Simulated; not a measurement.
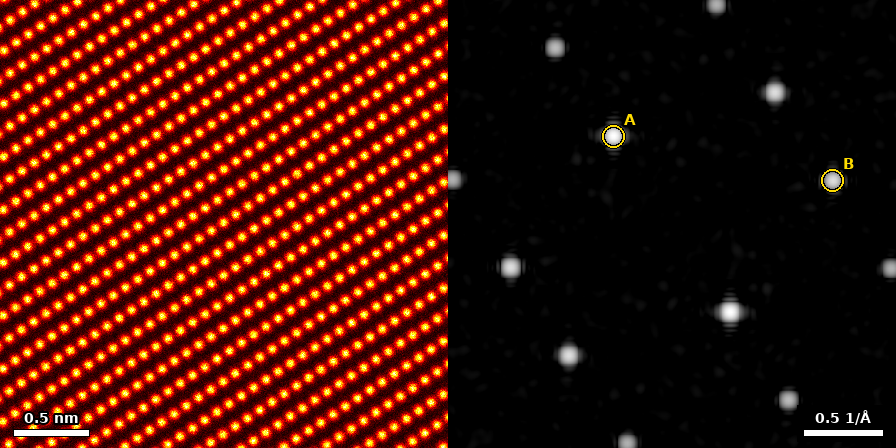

Dark-field STEM-like image of TiO (Fm-3m, No. 225) along [221]. Simulated incoherent Z contrast: every atom adds Z^1.8 spread by a probe of 0.54 Å full width; channelling and multiple scattering are left out. The probe carries 25 % of its weight in a tail 2.5 times as wide. Shot noise was added. Structure used: the input geometry of a calculation.

The right panel is the modulus of the image's Fourier transform on a logarithmic scale.

a = 4.177 Å, b = 4.177 Å, c = 4.177 Å, α = 90.00°, β = 90.00°, γ = 90.00°

Question: Index the marked spots and give their plane spacings (the zone axis points at the viewer; indices equivalent by symmetry, or all signs reversed, are as good).

Answer: A: (-2 2 0), d = 1.48 Å; B: (2 0 -4), d = 0.93 Å. A and B enclose 108°, and every spot obeys the zone law hu + kv + lw = 0 for [221].

The calculation behind this (4 atoms in its input) took 6.2 s on 2 threads (processor not recorded). The program was a development build.
